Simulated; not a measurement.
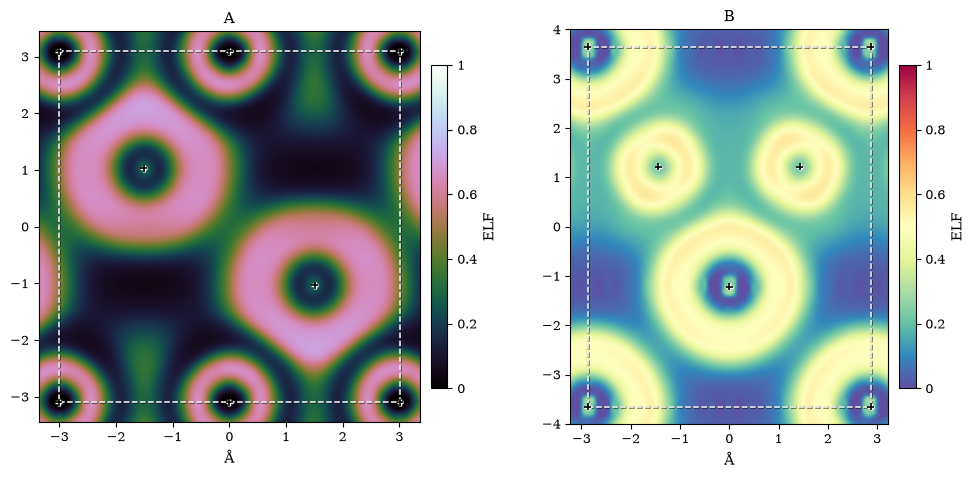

The electron localisation function of 2 systems, each on a plane through atoms (crosses mark nuclei in the plane).

The calculation used DFT LDA, scalar-relativistic, plane waves, PAW.

System 1: TiAs, the (110) plane of the conventional cell. Space group P6₃/mmc; a cell that goes back to a database of computed crystals (as listed there, or changed since), not necessarily the ambient phase; computed without spin polarisation.

```xyz
4
Lattice="3.5729 0.0000 0.0000 -1.7864 3.0942 0.0000 0.0000 0.0000 6.0237" Properties=species:S:1:pos:R:3 pbc="T T T"
Ti    0.0000    0.0000    3.0118
Ti    0.0000    0.0000    0.0000
As    1.7865    1.0314    4.5177
As    0.0000    2.0628    1.5059
```

System 2: TePd, the (110) plane of the conventional cell. Space group P6₃/mmc; computed pressure about −8 GPa in this cell.

```xyz
4
Lattice="4.2153 0.0000 0.0000 -2.1076 3.6505 0.0000 0.0000 0.0000 5.7395" Properties=species:S:1:pos:R:3 pbc="T T T"
Te    0.0000    2.4337    1.4349
Te    2.1077    1.2168    4.3046
Pd    0.0000    0.0000    0.0000
Pd    0.0000    0.0000    2.8697
```

Question: Match each panel to its system.

Answer: Panel A is system 1, TiAs: the plane holds Ti and As. Ti–As (2.55 Å): the ELF is about 0.45 at the midpoint. Panel B is system 2, TePd: the plane holds Te and Pd. Te–Pd (2.83 Å): the ELF is about 0.40 at the midpoint and 0.20 at its lowest between the atoms: no localised pair shows between them.

Wall-clock times with 4 atoms in the input: LDA single point, 93 s; LDA cell relaxation, 1.9 min. They ran on one thread of Arm Neoverse V1. Launch command: `dft run input.yaml --threads 1 --pin off --max-ram 2560MiB --backend cpu --events-out ev --progress --plain --runs-dir out`. This isn't a like-for-like benchmark. The hosts were shared, so the times are rough. The program was a development build.
